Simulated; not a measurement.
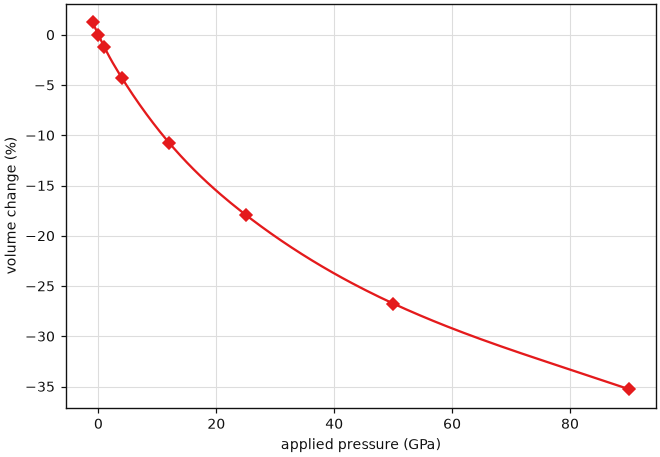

The figure shows the volume change against applied pressure for Al, space group P6_3/mmc (No. 194).

Starting cell:
```
Al
1.0
     2.80380    0.00000    0.00000
    -1.40190    2.42820    0.00000
     0.00000    0.00000    4.67640
Al
2
Direct
  0.66667 0.33333 0.75000
  0.33333 0.66667 0.25000
```

Calculation: volume, enthalpy and cell of a crystal along a series of hydrostatic pressures at zero temperature, keeping its symmetry; changes are against the given cell; the k mesh follows the cell and the gap; plane waves with PAW datasets, Γ-centred k mesh; energies extrapolated to zero smearing. Level: PBE with D3(BJ), no spin polarisation.

wave cutoff 420 eV; occupations Gaussian; k mesh at zero pressure 18×18×10; smearing width at zero pressure 0.1 eV.

From this curve and the settings, what does the calculation give for the change of a, change of c and enthalpy change at the same points?

The change of a falls from 0.41 % at applied pressure −1 GPa to −12.79 % at 90 GPa. The change of c falls from 0.42 % at applied pressure −1 GPa to −14.89 % at 90 GPa. The enthalpy change rises from −0.10 eV/atom at applied pressure −1 GPa to 6.87 eV/atom at 90 GPa.

| applied pressure (GPa) | change of a (%) | change of c (%) | enthalpy change (eV/atom) |
| --- | --- | --- | --- |
| −1 | 0.41 | 0.42 | −0.10 |
| 0 | 0.00 | 0.00 | 0.00 |
| 1 | −0.41 | −0.41 | 0.10 |
| 4 | −1.45 | −1.48 | 0.39 |
| 12 | −2.89 | −5.37 | 1.12 |
| 25 | −5.62 | −7.86 | 2.22 |
| 50 | −9.20 | −11.14 | 4.14 |
| 90 | −12.79 | −14.89 | 6.87 |

Keep in mind: far from the equilibrium volume.

Cost: 8 timed runs behind this (inputs of 2 atoms) needed 12 to 66 s of wall time each (median 18 s), on one thread of Intel Xeon 6975P-C (Granite Rapids), where recorded. Among them: PBE+D3(BJ) cell relaxation, 12 s. Launch command of the longest: `dft run input.yaml --threads 1 --pin off --max-ram 1331MiB --backend cpu --events-out ev --progress --plain --runs-dir out`. Some hosts were shared with other jobs. The program was a development build.
